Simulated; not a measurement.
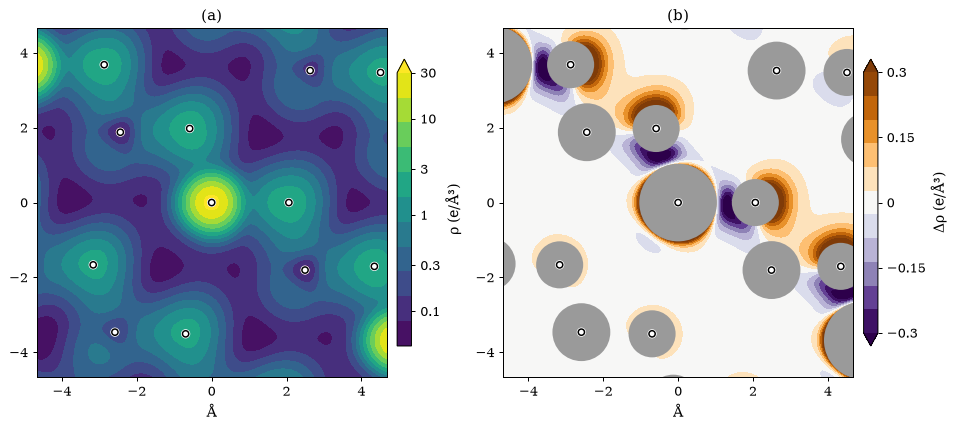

A point defect in SiC, in a 48-site supercell (relaxed): (a) valence pseudo-density and (b) its difference from the perfect crystal, on a plane through the defect site (centre) and two of its neighbours; periodic copies of the defect may show near the edges. Circles mark nuclei; grey discs cover the cores in (b).

Host space group Cmc2_1; k mesh 2×2×2, Gaussian smearing of 0.05 eV; spin-polarised. Periodic copies of the defect are only 6.2 Å apart, so its states may overlap. The defect started at one place with small seeded moments; other sites and spin states weren't tried.

Level of theory: DFT PBE, scalar-relativistic, plane waves, PAW.

Which defect is it: interstitial H, a silicon vacancy or Hf on a silicon site?

Answer. Hf on a silicon site: the site holds an atom whose density differs from that of its host twins. Counted by group, the number of valence electrons is unchanged (the map also holds the semicore shells that the PAW files keep).

Run times: 5.6 min (neutral defect) and 8.7 s (perfect supercell), on 4 threads of Arm Neoverse N1, on a shared host.
